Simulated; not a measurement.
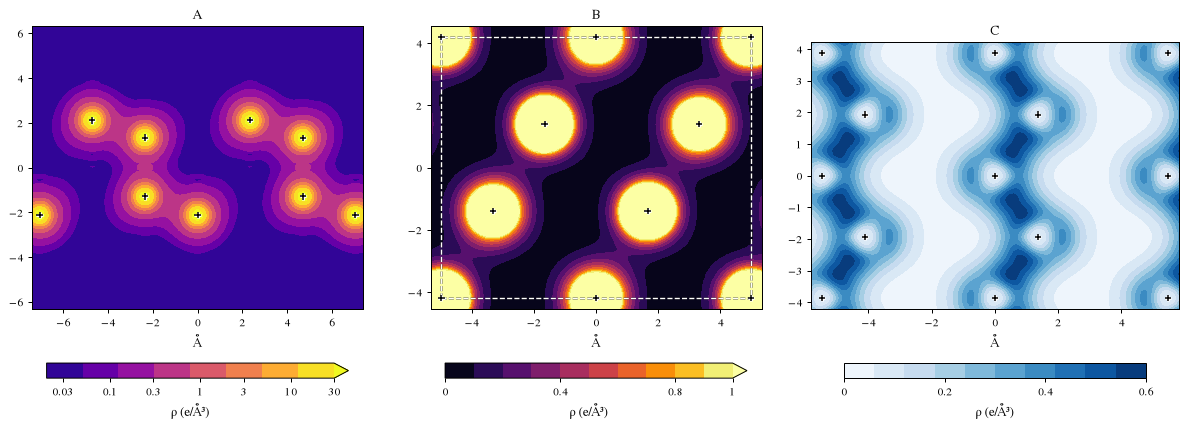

The valence charge density (pseudo) of 3 systems, each on a plane through atoms (crosses mark nuclei in the plane).

Theory: DFT PBE, scalar-relativistic, plane waves, PAW.

System 1: Si, the (101) plane of the conventional cell. Space group Fd-3m; a structure from a database of computed crystals, not necessarily the ambient phase.

```
CELL_PARAMETERS angstrom
5.47009 0.00000 0.00000
0.00000 5.47009 0.00000
0.00000 0.00000 5.47009
ATOMIC_POSITIONS crystal
Si 0.25000 0.25000 0.25000
Si 0.75000 0.75000 0.25000
Si 0.75000 0.25000 0.75000
Si 0.25000 0.75000 0.75000
Si 0.00000 0.00000 0.00000
Si 0.50000 0.50000 0.00000
Si 0.50000 0.00000 0.50000
Si 0.00000 0.50000 0.50000
```

System 2: BiTe, the (110) plane of the conventional cell. Space group R-3m; a structure from a database of computed crystals, not necessarily the ambient phase; computed without spin polarisation.

```yaml
crystal:
  lattice:
    - [4.84459, 0.00000, 0.00000]
    - [-2.42229, 4.19554, 0.00000]
    - [0.00000, 0.00000, 9.94003]
  atoms:
    - { symbol: Bi, position: [0.33333, 0.66667, 0.16667] }
    - { symbol: Bi, position: [0.00000, 0.00000, 0.50000] }
    - { symbol: Bi, position: [0.66667, 0.33333, 0.83333] }
    - { symbol: Te, position: [0.00000, 0.00000, 0.00000] }
    - { symbol: Te, position: [0.66667, 0.33333, 0.33333] }
    - { symbol: Te, position: [0.33333, 0.66667, 0.66667] }
```

System 3: Ge (slab), the (110) plane of the calculation cell, a cut from vacuum to vacuum. 

```
CELL_PARAMETERS angstrom
8.14738 0.00000 0.00000
-4.07369 7.05584 0.00000
0.00000 0.00000 22.66619
ATOMIC_POSITIONS crystal
Ge 0.66667 0.33333 0.35295
Ge 0.66667 0.83333 0.35295
Ge 0.16667 0.33333 0.35295
Ge 0.16667 0.83333 0.35295
Ge 0.50000 0.50000 0.38963
Ge 0.50000 0.00000 0.38963
Ge 0.00000 0.50000 0.38963
Ge 0.00000 0.00000 0.38963
Ge 0.99982 0.49994 0.50566
Ge 0.00000 0.00000 0.50555
Ge 0.50006 0.49988 0.50566
Ge 0.50012 0.00018 0.50566
Ge 0.83334 0.66670 0.53968
Ge 0.83337 0.16666 0.53968
Ge 0.33333 0.66667 0.53950
Ge 0.33330 0.16663 0.53968
```

### Match each panel to its system.

Panel A is system 3, Ge: the plane holds Ge. Ge–Ge (2.49 Å): the density is about 0.46 e/Å³ at the midpoint. Panel B is system 2, BiTe: the plane holds Bi and Te. Bi–Te (3.25 Å): ρ at the midpoint is about 0.21 e/Å³. Panel C is system 1, Si: the plane holds Si. Si–Si (2.37 Å): ρ is about 0.56 e/Å³ halfway.

Wall times: PBE cell relaxation (2 runs, 2 atoms), 0.62 to 23 s each on 1 to 8 threads; PBE single point (16 atoms), 13 s on 4 threads. They ran on various Arm Neoverse and Intel Xeon processors. Launch command of the longest: `dft run input.yaml --threads 1 --pin off --max-ram 2560MiB --backend cpu --events-out ev --progress --plain --runs-dir out`. This isn't a like-for-like benchmark. The hosts were shared, and the program was a development build.
